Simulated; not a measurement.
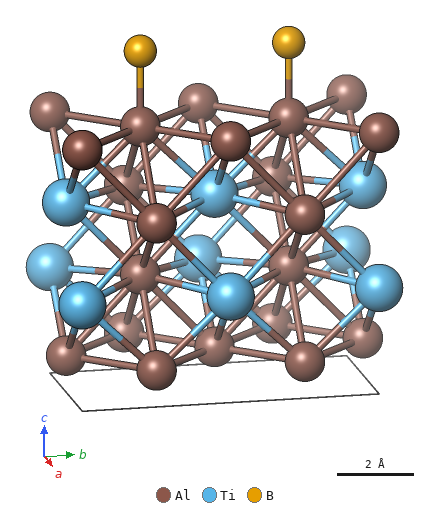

A slab of composition Ti₂Al₆B (cut from the Cmmm phase), before the constrained relaxation. The picture is a ball-and-stick view of the 1 × 2 repeat of the cell, outlined in the plane, without the vacuum, seen slightly off an axis.

Case: B put at a top Al site. The slab is the (0 1 0) face of TiAl2 with B on it. 4 atoms are held fixed.

Theory: DFT PBE, scalar-relativistic, plane waves, PAW.

Input file:
```yaml
crystal:
  lattice:
    - [3.9332707208, 0.0, 0.0]
    - [0.0, 4.0077470558, 0.0]
    - [0.0, 0.0, 25.0747359917]
  atoms:
    - { symbol: Al, position: [0.5, 0.0, 0.33898662] }
    - { symbol: Al, position: [0.0, 0.5, 0.33898662] }
    - { symbol: Ti, position: [0.0, 0.0, 0.4145827911] }
    - { symbol: Al, position: [0.5, 0.5, 0.4227658129] }
    - { symbol: Al, position: [0.0, 0.5, 0.4992135397] }
    - { symbol: Ti, position: [0.5, 0.0, 0.5058779282] }
    - { symbol: Al, position: [0.0, 0.0, 0.5836527751] }
    - { symbol: Al, position: [0.5, 0.5, 0.5838239278] }
    - { symbol: B, position: [0.5, 0.5, 0.6659783322] }
basis:
  ecutwfc: 420
kpoints:
  mp_grid: { grid: [7, 7, 1] }
hamiltonian:
  xc: pbe
scf:
  occupations: { method: gaussian, width: 0.1 }
output:
  forces: true
  eigenvalues: true
  write_density: true
  write_potential: true
  elf: true
  volumetric_format: npy
relax:
  adjacent_minimum: "off"
  f_tol: 0.03
  max_steps: 70
  constraints: [{ sites: [0, 1, 2, 3] }]
efield:
  axis: 3
  dipole_correction: true
  ramp_width: 0.04
```

Command:
```bash
dft run input.yaml --threads 2 --pin off --max-ram 5120MiB --backend cpu --events-out ev --progress --plain --runs-dir out
```

> Predict the outcome.

Al7 moves most: 0.25 Å along the normal (+c). Largest moves by element: Al 0.25 Å, B 0.10 Å. Ti stays in place. The cell stays as it was. Some distances before and after: Al5–Al7 2.915 → 3.124 Å, Ti6–Al7 2.770 → 2.945 Å, Ti6–Al8 2.799 → 2.690 Å, Al5–Al8 2.893 → 2.804 Å. Among the angles between lasting bonds that change: Al8–Al7–Al8 179.8° → 163.9°, Ti6–Al7–Al8 119.9° → 111.0°, Ti6–Al7–Ti6 90.5° → 83.8°. Over 4 geometry steps the energy falls by 96.9 meV per cell of the calculation. Largest force component left free by the constraints: 1.1 eV/Å at the start, 0.012 eV/Å at the end.

Step by step:

```
step  E − E(0), meV/atom  largest force component, eV/Å
   0                0.00                         1.1358
   1               -8.85                         0.2136
   2              -10.62                         0.0887
   3              -10.70                         0.0718
   4              -10.76                         0.0120
```

After the run, drawn alike:

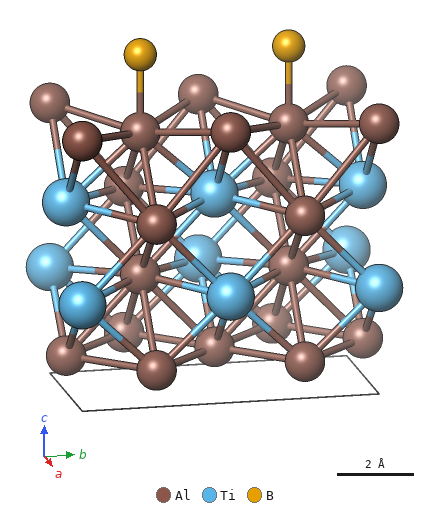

Limits of the set-up: the periodic images lie only 3.9 Å apart, so the values are limited by the cell's size.

The PBE relaxation behind this (9 atoms in its input) needed 33 s on 2 threads of Intel Xeon 6975P-C (Granite Rapids), with a peak memory of 0.71 GiB. The host was shared, and the program was a development build.
